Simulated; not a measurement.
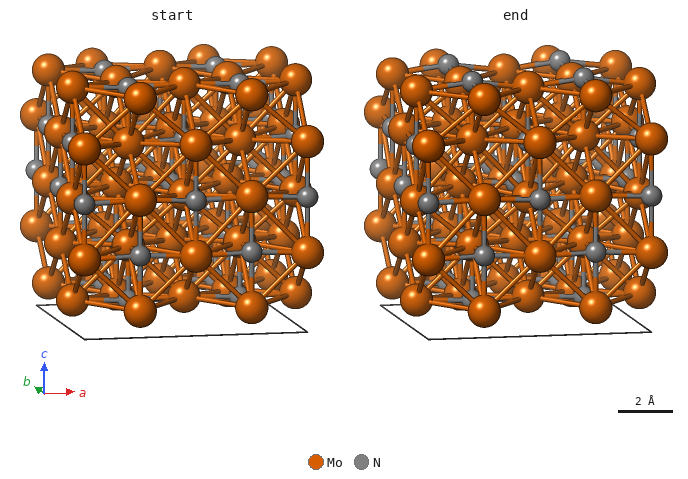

The structure of a slab of composition Mo$_{2}$N (cut from the I4_1/amd phase) before (left) and after (right) a constrained relaxation, at one scale.

Style: ball-and-stick. Shown: the 2 × 2 repeat of the cell, outlined in the plane, without the vacuum (origin shifted), slightly off an axis.

Case: clean slab, lower half held. The slab is the (0 0 1) face of Mo2N. 6 atoms are held fixed.

Theory: DFT PBE, scalar-relativistic, plane waves, PAW. (plane-wave cutoff 420 eV; k-point mesh 7 × 7 × 1; occupations gaussian; smearing width 0.1 eV; no spin polarisation; dipole correction; atoms relaxed in a fixed cell; force threshold 0.03 eV/Å; at most 70 steps)

> Describe what moved and what it gained.

The largest move is that of an N atom, 0.22 Å along the normal (+c). By element the largest moves are N 0.22 Å, Mo 0.15 Å. The cell stays as it was. Near-neighbour distances that change, for instance: Mo–Mo 3.045 → 2.844 Å, Mo–Mo 2.924 → 3.092 Å, Mo–Mo 2.924 → 2.763 Å, Mo–Mo 3.045 → 3.184 Å. Among the angles between lasting bonds that change: Mo–N–Mo 175.4° → 161.6°, Mo–N–Mo 175.4° → 165.0°, Mo–N–Mo 92.3° → 82.5°. After 4 geometry steps the energy has fallen by 0.614 eV per cell of the calculation. The largest force component left free by the constraints goes from 2.9 to 0.011 eV/Å.

Limits of the set-up: the cell has an odd number of electrons but was run without spin polarisation.

Run time: a run of the PBE relaxation behind this (15 atoms in its input) needed 1.8 min on 4 threads of AMD EPYC 7B13 (Zen 3), with a peak memory of 1.5 GiB. Launch command: `dft run input.yaml --threads 4 --pin off --max-ram 10240MiB --backend cpu --events-out ev --progress --plain --runs-dir out`. The host was shared, and the program was a development build.
